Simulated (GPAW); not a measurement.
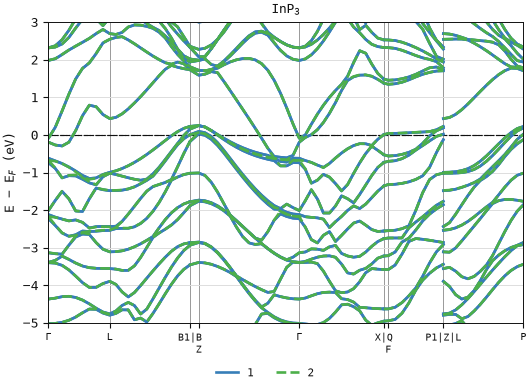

Band structures of InP₃, space group R-3m (No. 166), 8 atoms in the primitive cell (a = 7.449 Å, c = 9.885 Å (hexagonal axes)), by two methods on the same cell. Each is counted from its own Fermi level.

Which curve is which? The methods: PBEsol, PBEsol+SOC.

Answer. 1 is PBEsol+SOC; 2 is PBEsol. PBEsol+SOC gives a metal and PBEsol gives a metal. Spin-orbit coupling splits levels that are degenerate without it.

Settings. PBEsol+SOC: PAW data sets generated in the run's folder for this functional, spin-orbit coupling, no magnetisation, 5×5×5 k mesh, 600 eV cutoff, Fermi-Dirac smearing of 0.05 eV (GPAW). PBEsol: PAW data sets generated in the run's folder for this functional, no spin polarisation, no spin-orbit coupling, 5×5×5 k mesh, 600 eV cutoff, Fermi-Dirac smearing of 0.05 eV (GPAW 26.7.0).

In reduced coordinates of the cell that was run, L is (0.5, 0, 0), B1 is (0.5, 0.451, −0.451), B is (0.549, 0.5, 0.451), Z is (0.5, 0.5, 0.5), X is (0.475, 0, −0.475), Q is (0.525, 0.475, 0), F is (0.5, 0.5, 0), P1 is (0.525, 0.525, 0.451) and P is (0.549, 0.475, 0.475). Bands are joined in order of energy. PBEsol+SOC: spin-orbit coupling was added after a scalar SCF, so levels and gaps hold it while energy, forces, pressure and moments don't. PBEsol+SOC: this program's spin-orbit splittings come out too wide for heavy elements.

Run times: two timed runs behind this (PBEsol band structure; inputs of 8 atoms) took 6.8 min of wall time each, on one thread of Arm Neoverse V1. The hosts were shared, so the times are rough.
